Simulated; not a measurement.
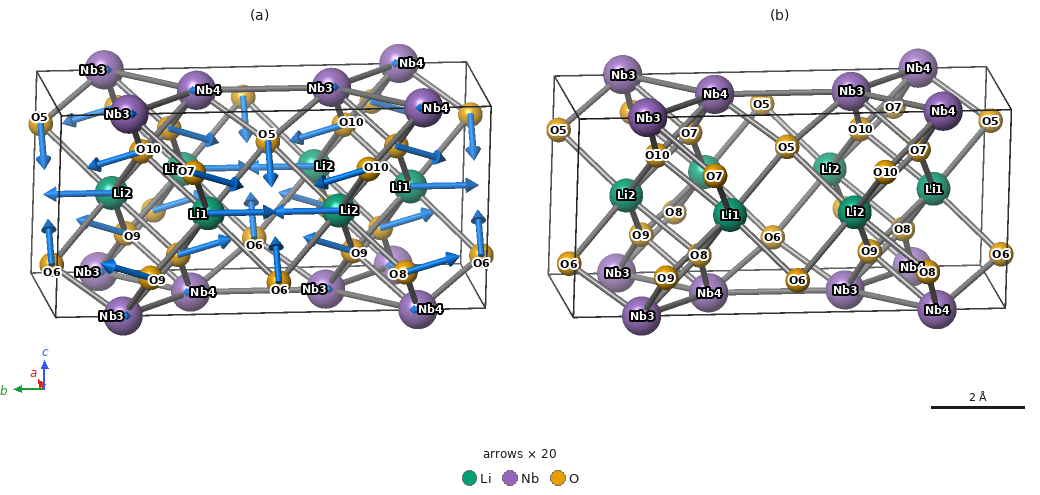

The structure of a crystal of LiNbO3 (set up in C2/m) before (left) and after (right) a relaxation, at one scale. The blue arrows give the displacements (the part carried along by the change of the cell is left out), magnified 20 times.

The picture is a ball-and-stick view of the conventional cell (2 times the calculation's cell), seen from a free direction. Lengths and directions refer to the drawn axes.

Case: volume × 0.88, shape and atoms relaxed.

Theory: DFT r2SCAN, scalar-relativistic, plane waves, PAW. (plane-wave cutoff 500 eV; k-point mesh 6 × 6 × 6; occupations gaussian; smearing width 0.02 eV; no spin polarisation; cell relaxed at fixed volume; force threshold 0.01 eV/Å; at most 30 steps)

> Describe what moved and what it gained.

The run was cut off at its time limit before it had confirmed the relaxation, so the last structure need not be the relaxed one. The largest moves relative to the cell, 0.075 Å, are those of Li1 and Li2. Li1 goes along −b. By element the largest moves are Li 0.075 Å, O 0.066 Å, Nb 0.009 Å. The drawn cell changes at constant volume: a 4.882 → 4.934 Å (+1.1 %), b 9.320 → 9.371 Å (+0.5 %), c 4.807 → 4.757 Å (−1.0 %), β 103.8° → 105.0°. Near-neighbour distances that change, for instance: Li1–O5 2.230 → 2.125 Å, Li1–O10 2.020 → 2.098 Å, Nb3–O5 1.938 → 1.977 Å, Nb3–O10 1.900 → 1.936 Å. Among the angles between lasting bonds that change: O7–Li2–O8 96.5° → 89.9°, Li1–O10–Nb4 96.9° → 92.2°, O5–Li2–O7 81.3° → 84.6°. The space group stays C2/m (No. 12). Over 4 geometry steps the energy falls by 21.1 meV per atom. Largest force component: 1.1 eV/Å at the start, 0.083 eV/Å at the end. The pressure goes from 19.43 to 9.43 GPa.

Timing: the r2SCAN fixed-volume relaxation behind this (10 atoms in its input) was stopped at its time limit after 98 s of wall time on 2 threads of Intel Xeon Platinum 8375C (Ice Lake), with a peak memory of 0.87 GiB. Command: `dft run input.yaml --threads 2 --pin off --max-ram 5120MiB --backend cpu --events-out ev --progress --plain --runs-dir out`. The host was shared, and the program was a development build.
